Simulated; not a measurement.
The calculation's input:

```
crystal:
  lattice:
    - [0.0, 2.956, 2.956]
    - [2.956, 0.0, 2.956]
    - [2.956, 2.956, 0.0]
  atoms:
    - { symbol: Ca, position: [0.0, 0.0, 0.0] }
    - { symbol: Se, position: [0.5, 0.5, 0.5] }
basis:
  ecutwfc: 420
  fft_grid_basis: typed
kpoints:
  mp_grid: { grid: [10, 10, 10] }
hamiltonian:
  xc: pbe
  pseudopotentials: { kind: paw }
scf:
  occupations: { method: gaussian, width: 0.05 }
output:
  forces: true
  stress: true
  eigenvalues: true
  bader: true
  write_density: true
  volumetric_format: npy
  elf: true
```

Command:

```sh
dft run input.yaml --threads 1 --pin off --max-ram 3072MiB --backend cpu --events-out ev --progress --plain --runs-dir out
```

The picture shows the conventional cell (a = 5.91 Å, b = 5.91 Å, c = 5.91 Å, α = 90.00°, β = 90.00°, γ = 90.00°).

Space group Fm-3m.

Theory: DFT PBE, scalar-relativistic, plane waves, PAW.

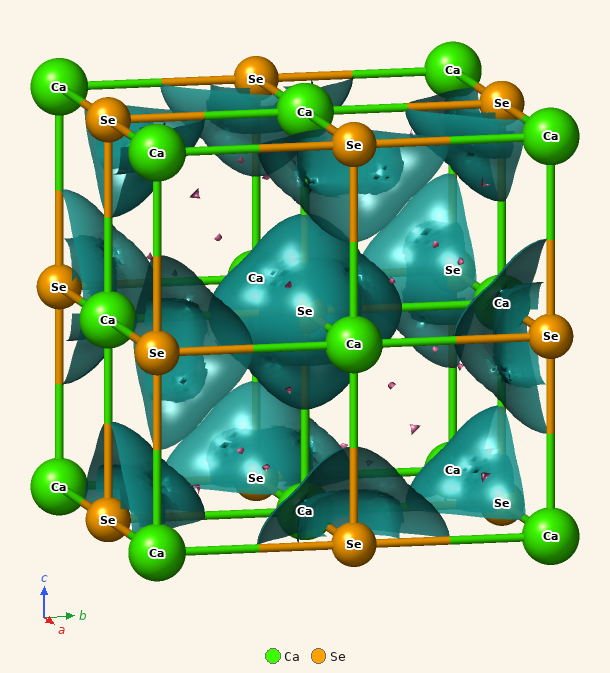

CaSe. Deformation density (self-consistent density less superposed neutral spherical atoms): teal surfaces at +0.03 and pink ones at −0.03 e/Å³, in the conventional cell seen slightly off an axis (the regions close to the nuclei are left out). Cores are masked to 1.0 Å (Ca) and 0.8 Å (Se).

The plotted fields are those of the smooth pseudo-waves, so they aren't physical inside the PAW spheres.

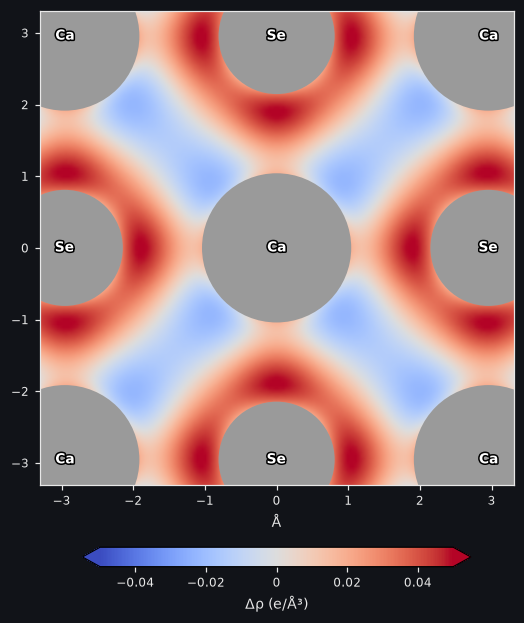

Also shown: a map on the (010) plane of the conventional cell, with grey discs over the atomic cores.

What does the deformation density say about the bonding?

Answer. Ca–Se (2.96 Å): Δρ is +0.03 e/Å³ at the midpoint. Over the whole cell, outside the masked cores, the largest gain, 0.05 e/Å³, lies 1.0 Å from a selenium nucleus, and the largest loss, 0.03 e/Å³, lies 1.3 Å from a calcium nucleus. The rearranged charge, half the integral of |Δρ|, is about 0.23 e an atom. Bader charges: Ca +1.45 and Se −1.45 e.

Does the calculation give a gap?

Answer. It is gapped, with a Kohn–Sham gap of 2.0 eV on the k-point mesh.

The run took 11 s on 1 thread of Arm Neoverse V1, on a shared host, peak memory 0.33 GiB.
